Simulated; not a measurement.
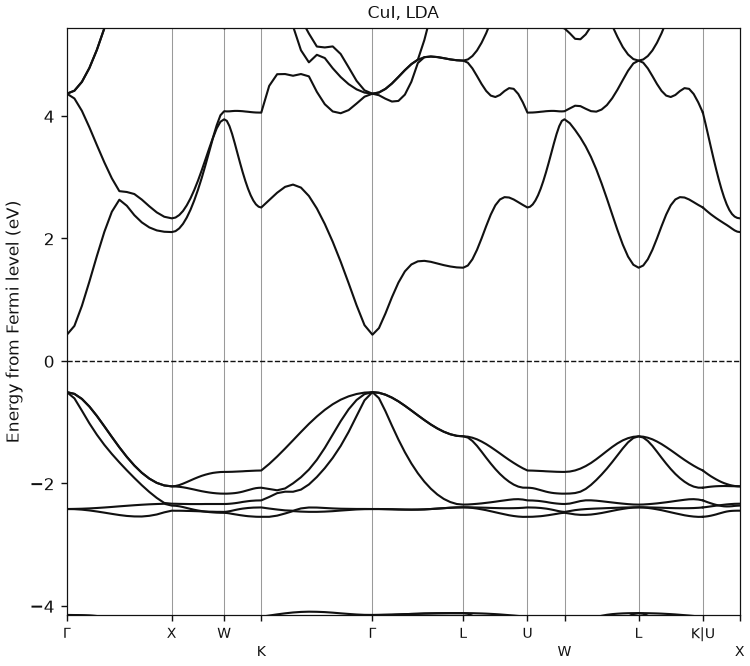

Band structure. Energies are counted from the Fermi level.

> Which Bravais lattice do the labels of the path belong to?

A face-centred cubic lattice: the path Γ–X–W–K–Γ–L–U–W–L–K|U–X runs through the special points of its Brillouin zone.

System: zincblende CuI, space group F-43m (No. 216), 2 atoms in the primitive cell.

```cif
data_structure
_symmetry_space_group_name_H-M 'F-43m'
_symmetry_Int_Tables_number 216
_cell_length_a 6.0630
_cell_length_b 6.0630
_cell_length_c 6.0630
_cell_angle_alpha 90.000
_cell_angle_beta 90.000
_cell_angle_gamma 90.000
_cell_volume 222.88
loop_
_atom_site_label
_atom_site_type_symbol
_atom_site_symmetry_multiplicity
_atom_site_Wyckoff_symbol
_atom_site_fract_x
_atom_site_fract_y
_atom_site_fract_z
_atom_site_occupancy
I1 I 4 a 0.00000 0.00000 0.00000 1
Cu1 Cu 4 c 0.25000 0.25000 0.25000 1
```

Method: LDA, built-in PAW, no spin polarisation, no spin-orbit coupling, 8×8×8 k mesh, 420 eV cutoff, Fermi-Dirac smearing of 0.05 eV.

> What does the band structure say about the gap?

A semiconductor. The gap along this path is 0.94 eV and direct: both edges lie at Γ.

> How many bands meet at the valence-band top?

Three bands meet at the valence-band top at Γ: it is triply degenerate (spin aside).

Spin-orbit coupling is left out, which matters for I. The PAW data sets were made with another functional. LDA, GGA and most meta-GGA functionals understate gaps. The cell is at −4 GPa in this functional.

Run time: the LDA band structure behind this (2 atoms in its input) took 10 s of wall time on 2 threads of Arm Neoverse V1, with a peak memory of 0.38 GiB. Command: `dft run input.yaml --threads 2 --pin off --max-ram 5632MiB --backend cpu --events-out ev --progress --plain --runs-dir out`. The host was shared with other jobs. The program was a development build.
